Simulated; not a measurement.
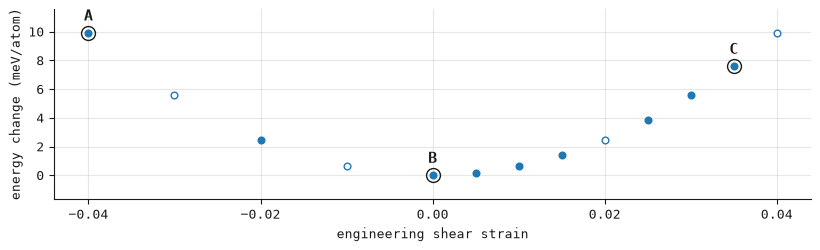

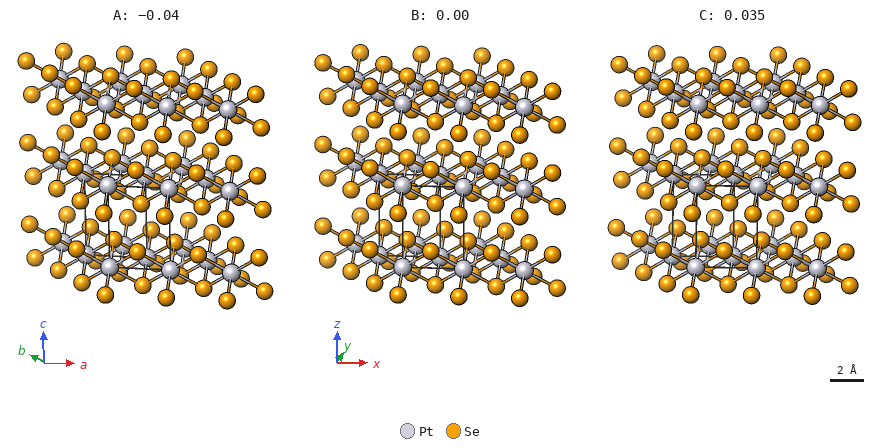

A scan of solid PtSe$_{2}$ (P-3m1): the cell is strained in shear in the xz plane, with the atoms kept at their fractional coordinates. x, y and z are the Cartesian axes of the input. The lettered frames are marked on the plot. Hollow markers are points alike by symmetry, not computed again. A ball-and-stick model of the cell of the calculation, repeated 2 × 2 × 2 with one cell outlined, seen slightly off an axis.

These are results of DFT r2SCAN, scalar-relativistic, plane waves, PAW, not measurements. (plane-wave cutoff 500 eV; k-point mesh 12 × 12 × 10; occupations gaussian; smearing width 0.15 eV; no spin polarisation). Energies (free energies at the smearing named) are counted from the cell as listed in its source, which wasn't relaxed.

**What does the scan show?**

Of the computed points the lowest is at the strain 0.00, 0.0 meV/atom. The unrelaxed reference is under a pressure of 4.9 GPa. The distortion takes the space group from P-3m1 to P-1. At the strain −0.04 the cell of the drawing goes a 3.724 → 3.725 Å, c 5.062 → 5.063 Å, α 90.0° → 88.9°, β 90.0° → 92.3°.

The computed points:

```tsv
engineering shear strain	energy change (meV/atom)
−0.040	9.9
−0.030	5.6
−0.020	2.5
−0.010	0.6
0.000	0.0
0.005	0.2
0.010	0.6
0.015	1.4
0.020	2.5
0.025	3.9
0.030	5.6
0.035	7.6
0.040	9.9
```

Points that are alike by symmetry were computed once.

Limits of the set-up: without a dispersion correction the spacing of layers or molecules that only dispersion holds together is unreliable.

Timing: 8 of the runs behind this (r2SCAN single point; inputs of 3 atoms) took 1.8 to 1.9 min of wall time each (median 1.8 min), on one thread of Intel Xeon at 2.7 GHz. Launch command: `dft run input.yaml --threads 1 --pin off --max-ram 2560MiB --backend cpu --events-out ev --progress --plain --runs-dir out`. The hosts were shared, so the times are rough. The program was a development build.
